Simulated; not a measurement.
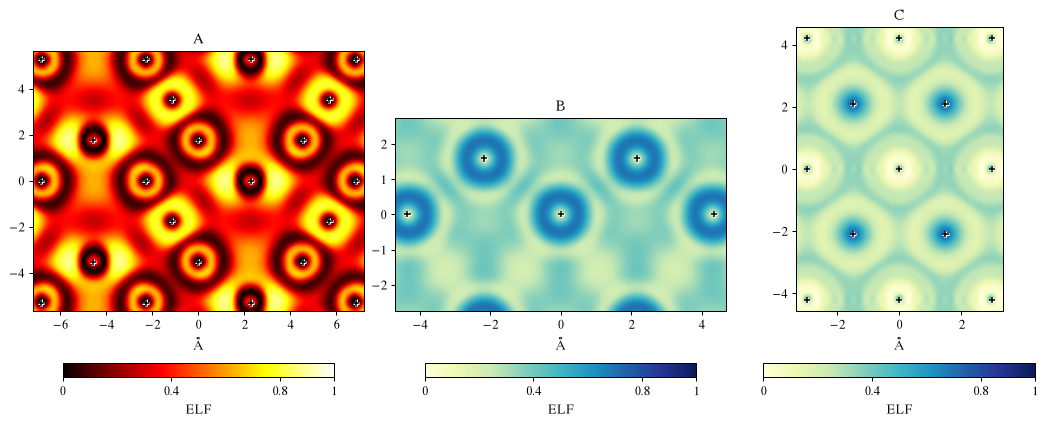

The ELF of 3 systems, each on a plane through atoms (crosses mark nuclei in the plane).

These are results of DFT PBE, scalar-relativistic, plane waves, PAW, not measurements.

System 1: Ti2AlC, the (110) plane of the conventional cell. Space group P6₃/mmc; a structure from a database of computed crystals, not necessarily the ambient phase; computed without spin polarisation.

```cif
data_structure
_symmetry_space_group_name_H-M 'P 1'
_symmetry_Int_Tables_number 1
_cell_length_a 3.0574
_cell_length_b 3.0574
_cell_length_c 13.6860
_cell_angle_alpha 90.000
_cell_angle_beta 90.000
_cell_angle_gamma 120.000
_cell_volume 110.80
loop_
_atom_site_label
_atom_site_type_symbol
_atom_site_fract_x
_atom_site_fract_y
_atom_site_fract_z
_atom_site_occupancy
Ti1 Ti 0.33333 0.66667 0.08366 1
Ti2 Ti 0.66667 0.33333 0.58366 1
Ti3 Ti 0.66667 0.33333 0.91634 1
Ti4 Ti 0.33333 0.66667 0.41634 1
Al1 Al 0.33333 0.66667 0.75000 1
Al2 Al 0.66667 0.33333 0.25000 1
C1 C 0.00000 0.00000 0.00000 1
C2 C 0.00000 0.00000 0.50000 1
```

System 2: Os, the (110) plane of the conventional cell. Space group P6₃/mmc; computed without spin polarisation.

```yaml
crystal:
  lattice:
    - [2.75279, 0.00000, 0.00000]
    - [-1.37640, 2.38399, 0.00000]
    - [0.00000, 0.00000, 4.35086]
  atoms:
    - { symbol: Os, position: [0.33333, 0.66667, 0.25000] }
    - { symbol: Os, position: [0.66667, 0.33333, 0.75000] }
```

System 3: GaNi, the (011) plane of the conventional cell. Space group Pm-3m; changed on purpose from its base cell (volume × 1.06); computed pressure about −8 GPa in this cell; computed without spin polarisation.

### Match each panel to its system.

Panel A is system 1, Ti2AlC: the plane holds Ti, Al and C. Ti–C (2.10 Å): the ELF peaks at about 0.75 in the valence shell of C, 0.7 Å from its nucleus, and is about 0.25 at the midpoint. Panel B is system 2, Os: the plane holds Os. Os–Os (2.69 Å): the ELF is about 0.45 at the midpoint. Panel C is system 3, GaNi: the plane holds Ga and Ni. Ga–Ni (2.58 Å): the ELF is about 0.30 at the midpoint.

Wall times: PBE single point (2 atoms), 3.9 s on one thread (processor not recorded); PBE relaxation (8 atoms), 16 s on 2 threads (processor not recorded); PBE cell relaxation (2 atoms), 37 s on one thread of Intel Xeon Platinum 8259CL (Skylake/Cascade Lake). Launch command of the longest: `dft run input.yaml --threads 1 --pin off --max-ram 2560MiB --backend cpu --events-out ev --progress --plain --runs-dir out`. Each time covers all that its run computed. Some hosts were shared, and the program was a development build.
